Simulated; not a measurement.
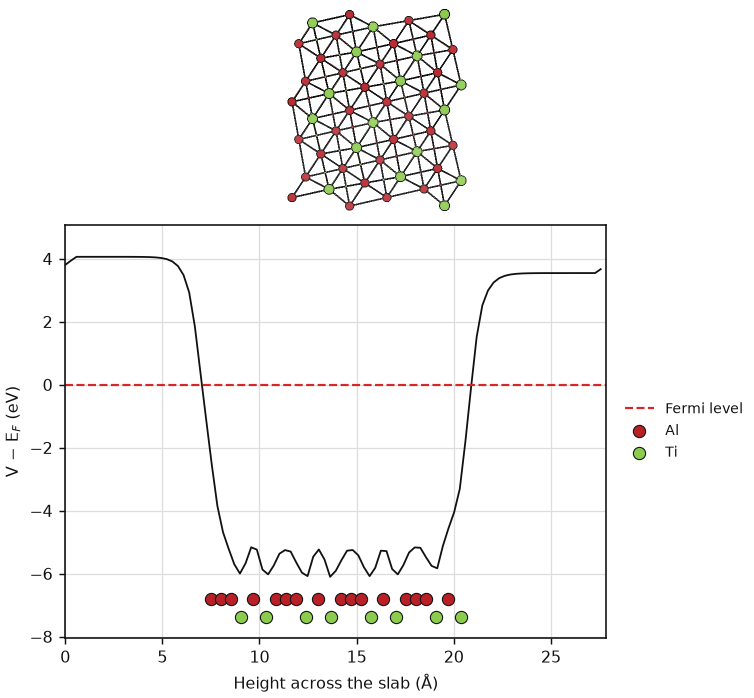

Plane-averaged electrostatic potential energy of an electron across the slab; circles at the bottom mark the heights of the atoms. The structure is drawn too. System: a (021) slab cut from TiAl$_{2}$ (Cmmm), unrelaxed, ended by Ti above and Al below, 24 atoms in the cell. Level of theory: DFT PBE, scalar-relativistic, plane waves, PAW, no spin polarisation, 9×5×1 k mesh, 420 eV cutoff, Gaussian smearing of 0.1 eV.

The work function is 3.55 eV at the right face and 4.06 eV at the left. The vacuum level is 0.52 eV higher at the left than at the right, so the slab carries a dipole along its normal; the ramp in the vacuum, at or near the edge of the plot, is the dipole correction that keeps each side flat. The outermost atoms are 12.9 Å apart, which leaves 15.0 Å of vacuum in a cell 27.9 Å high.

The atoms aren't at rest in this cell (largest force 1.0 eV/Å), so the relaxed material can differ.

Cost: the PBE single point behind this (24 atoms in its input) took 3.5 min on 2 threads of Intel Xeon Platinum 8259CL (Skylake/Cascade Lake), with a peak memory of 2.1 GiB. The host was shared, and the program was a development build.
